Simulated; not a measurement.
Si$_{31}$Te (cell charge +2, with a compensating background) (cell with a defect)

```yaml
crystal:
  lattice:
    - [-5.40194, -5.40194, 5.40194]
    - [5.40194, -5.40194, -5.40194]
    - [5.40194, 5.40194, 5.40194]
  atoms:
    - { symbol: Te, position: [0.25052, 0.75135, 0.75073] }
    - { symbol: Si, position: [0.00030, 0.75136, 0.00637] }
    - { symbol: Si, position: [0.50612, 0.50113, 0.75076] }
    - { symbol: Si, position: [0.25033, 0.50108, 0.00631] }
    - { symbol: Si, position: [0.99471, 0.49547, 0.24489] }
    - { symbol: Si, position: [0.75053, 0.75135, 0.25077] }
    - { symbol: Si, position: [0.50615, 0.75137, 0.50056] }
    - { symbol: Si, position: [0.00025, 0.00691, 0.75073] }
    - { symbol: Si, position: [0.75052, 0.25141, 0.75073] }
    - { symbol: Si, position: [0.50055, 0.25710, 0.00073] }
    - { symbol: Si, position: [0.25066, 0.25145, 0.25081] }
    - { symbol: Si, position: [0.99473, 0.24548, 0.49491] }
    - { symbol: Si, position: [0.74459, 0.49552, 0.49493] }
    - { symbol: Si, position: [0.75620, 0.00133, 0.00075] }
    - { symbol: Si, position: [0.50051, 0.00127, 0.25649] }
    - { symbol: Si, position: [0.25032, 0.00689, 0.50046] }
    - { symbol: Si, position: [0.25039, 0.75123, 0.47363] }
    - { symbol: Si, position: [0.97342, 0.75119, 0.75061] }
    - { symbol: Si, position: [0.49827, 0.49974, 0.49914] }
    - { symbol: Si, position: [0.25039, 0.47426, 0.75065] }
    - { symbol: Si, position: [0.99874, 0.49969, 0.99851] }
    - { symbol: Si, position: [0.74984, 0.75126, 0.00243] }
    - { symbol: Si, position: [0.50213, 0.75113, 0.25002] }
    - { symbol: Si, position: [0.99874, 0.99908, 0.49909] }
    - { symbol: Si, position: [0.75099, 0.25179, 0.50291] }
    - { symbol: Si, position: [0.50210, 0.25059, 0.75056] }
    - { symbol: Si, position: [0.25043, 0.25066, 0.00238] }
    - { symbol: Si, position: [0.00277, 0.25175, 0.25117] }
    - { symbol: Si, position: [0.75100, 0.50356, 0.25122] }
    - { symbol: Si, position: [0.74983, 0.00308, 0.75070] }
    - { symbol: Si, position: [0.52755, 0.02841, 0.02783] }
    - { symbol: Si, position: [0.25045, 0.00304, 0.25009] }
```

Level of theory: DFT LDA, scalar-relativistic, plane waves, PAW.

### What will maps of the valence pseudo-density and electron localisation function show?

Si–Si (2.32 Å): ρ at the midpoint is about 0.59 e/Å³; the ELF peaks at about 0.95 between the atoms; a shared electron pair.
Si–Te (2.59 Å): the density is about 0.48 e/Å³ at the midpoint; the ELF peaks at about 0.85 between the atoms; a covalent bond.

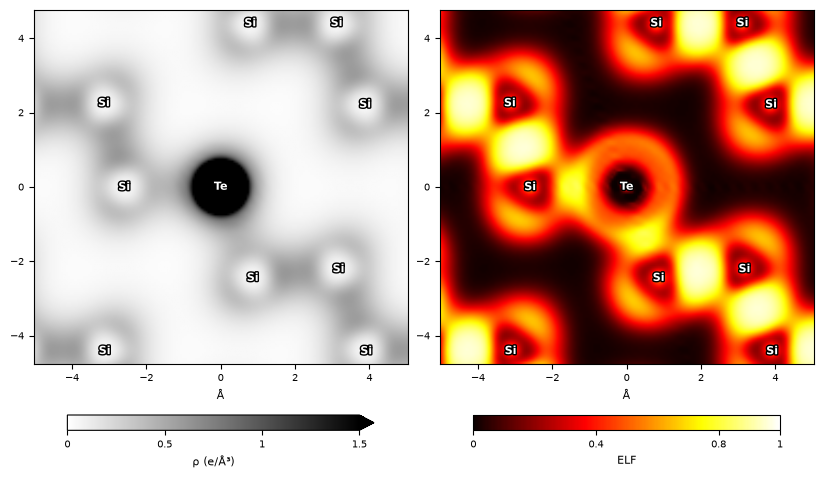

Computed valence pseudo-density and electron localisation function on the (100) plane of the calculation cell, in this order. 

Core electrons are frozen (PAW), and the valence fields are smoothed inside the atomic spheres.

Timing: the LDA relaxation behind this (32 atoms in its input) needed 3.5 min of wall time on 4 threads of Intel Xeon at 2.1 GHz (Emerald Rapids), with a peak memory of 1.9 GiB. Command: `dft run input.yaml --threads 4 --pin off --max-ram 8192MiB --backend cpu --events-out ev --progress --plain --runs-dir out`. The host was shared with other jobs. The program was a development build.
